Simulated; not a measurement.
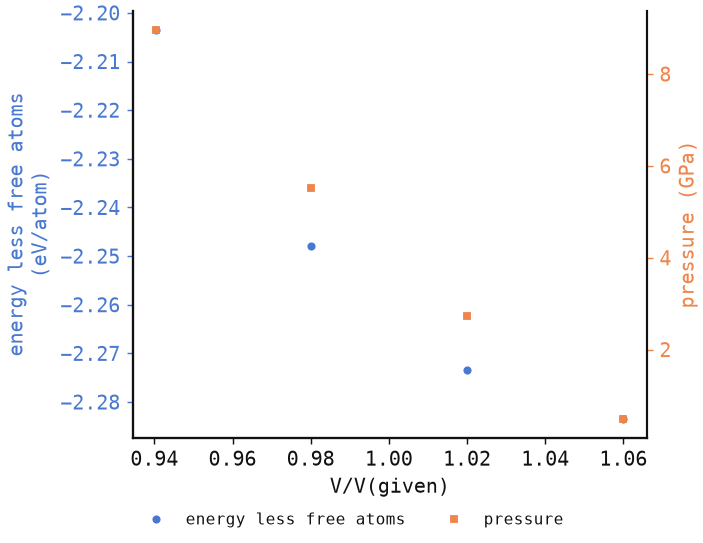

The picture above shows the energy less free atoms and pressure against V/V(given) for HgS, space group F-43m (No. 216).

The given structure:
```
CELL_PARAMETERS angstrom
0.00000 2.92900 2.92900
2.92900 0.00000 2.92900
2.92900 2.92900 0.00000
ATOMIC_POSITIONS crystal
Hg 0.00000 0.00000 0.00000
S 0.75000 0.75000 0.75000
```

Computed with an electronic-structure code: periodic Kohn-Sham DFT of a crystal at fixed atoms, scaled to the stated factor times the given cell; pressure positive in compression, energy less spherical unpolarised free atoms. Level: PBE, no spin-orbit coupling.

```
           setting              value
            method  all-electron LAPW
        relativity             scalar
            k mesh              8×8×8
       occupations        Fermi–Dirac
    smearing width            0.02 eV
basis error target       1 (meV/atom)
           nucleus           Gaussian
```

V(given) is 25.13 Å³/atom.

The point at V/V(given) 1.000 is left out of the plot. What does the calculation give there?

```csv
V/V(given),energy less free atoms (eV/atom),pressure (GPa)
1.000,-2.2629,4.046
```

Keep in mind: no spin-orbit coupling on heavy atoms; the volumes run don't bracket the minimum of the energy, so any equilibrium value is extrapolated.

Cost: 5 timed runs behind this (inputs of 2 atoms) took 5.6 to 11 s of wall time each (median 6.9 s), on one thread (processor not recorded). The program was a development build.
